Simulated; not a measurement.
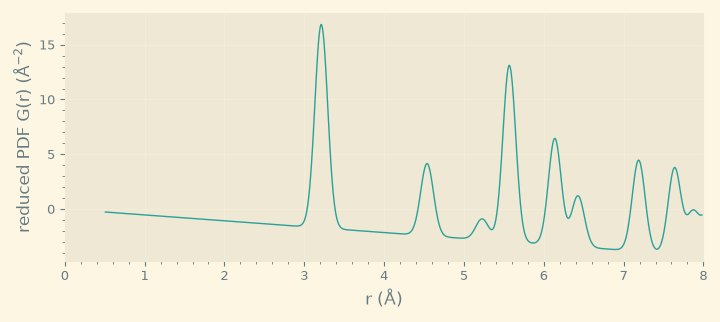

Computed neutron G(r), with each pair weighted by the product of the tabulated coherent neutron scattering lengths (natural isotope mix where the element has one) and a uniform peak width σ = 0.08 Å. There is no Q-range truncation.

Candidate structures:

A. 
Space group P6_3/mmc (No. 194). a = 3.216 Å, b = 3.216 Å, c = 5.229 Å, α = 90.00°, β = 90.00°, γ = 120.00°
| atom | site | symmetry | x | y | z |
| --- | --- | --- | --- | --- | --- |
| Mg | 2c | -6m2 | 0.3333 | 0.6667 | 0.2500 |

B. 
```yaml
crystal:
  lattice:
    - [6.86322, 0.00000, 0.00000]
    - [0.00000, 6.86322, 0.00000]
    - [0.00000, 0.00000, 6.86322]
  atoms:
    - { symbol: Mg, position: [0.75000, 0.75000, 0.75000] }
    - { symbol: Mg, position: [0.00000, 0.50000, 0.00000] }
    - { symbol: Mg, position: [0.75000, 0.25000, 0.25000] }
    - { symbol: Mg, position: [0.00000, 0.00000, 0.50000] }
    - { symbol: Mg, position: [0.25000, 0.75000, 0.25000] }
    - { symbol: Mg, position: [0.50000, 0.50000, 0.50000] }
    - { symbol: Mg, position: [0.25000, 0.25000, 0.75000] }
    - { symbol: Mg, position: [0.50000, 0.00000, 0.00000] }
```

C. 
```
Mg
1.0
     5.07829    0.00000    0.00000
    -2.53914    4.39792    0.00000
     0.00000    0.00000    3.06879
Mg
3
Direct
  0.00000 0.00000 0.00000
  0.33333 0.66667 0.50000
  0.66667 0.33333 0.50000
```

D. 
```
CELL_PARAMETERS angstrom
5.72482 0.00000 0.00000
0.00000 5.72482 0.00000
0.00000 0.00000 5.72482
ATOMIC_POSITIONS crystal
Mg 0.00000 0.00000 0.00000
Mg 0.50000 0.50000 0.50000
Mg 0.25000 0.00000 0.50000
Mg 0.75000 0.00000 0.50000
Mg 0.50000 0.25000 0.00000
Mg 0.50000 0.75000 0.00000
Mg 0.00000 0.50000 0.25000
Mg 0.00000 0.50000 0.75000
```

Origins: A, the geometry relaxed with the program, DFT, BLYP, plane waves (420 eV) with PAW, scalar-relativistic; B, the input geometry of an electronic-structure calculation (not necessarily at equilibrium); the starting structure was generated, so it need not be a known form of this composition; C, the geometry relaxed with DFT, r2SCAN, plane waves (500 eV) with PAW, scalar-relativistic; the starting structure was generated, so it need not be a known form of this composition; D, the geometry relaxed with DFT, PBE, plane waves (420 eV) with PAW, scalar-relativistic; the starting structure was generated, so it need not be a known form of this composition.

Question: Which candidate gives this PDF?

Answer: Candidate A, Mg, P6_3/mmc (first clear peaks at 3.21 Å (Mg–Mg) and 4.54 Å (Mg–Mg)). The others: C would give first clear peaks at 2.99 Å (Mg–Mg) and 3.31 Å (Mg–Mg); B would give first clear peaks at 2.97 Å (Mg–Mg) and 4.85 Å (Mg–Mg); D would give first clear peaks at 2.86 Å (Mg–Mg) and 3.20 Å (Mg–Mg).

Time and hardware: 4 timed runs behind this (inputs of 2 to 8 atoms) needed 1.2 to 43 s of wall time each, on 1 to 4 threads of Intel Xeon Platinum 8259CL (Skylake/Cascade Lake), where recorded. Of these: BLYP relaxation (2 atoms), 1.2 s on 4 threads; PBE relaxation (8 atoms), 11 s on 2 threads; r2SCAN relaxation (3 atoms), 43 s on one thread. Launch command of the longest: `dft run input.yaml --threads 1 --pin off --max-ram 3584MiB --backend cpu --events-out ev --progress --plain --runs-dir out`. The times give a sense of scale, and aren't a controlled comparison. Some hosts were shared, so the times are rough. The program was a development build.
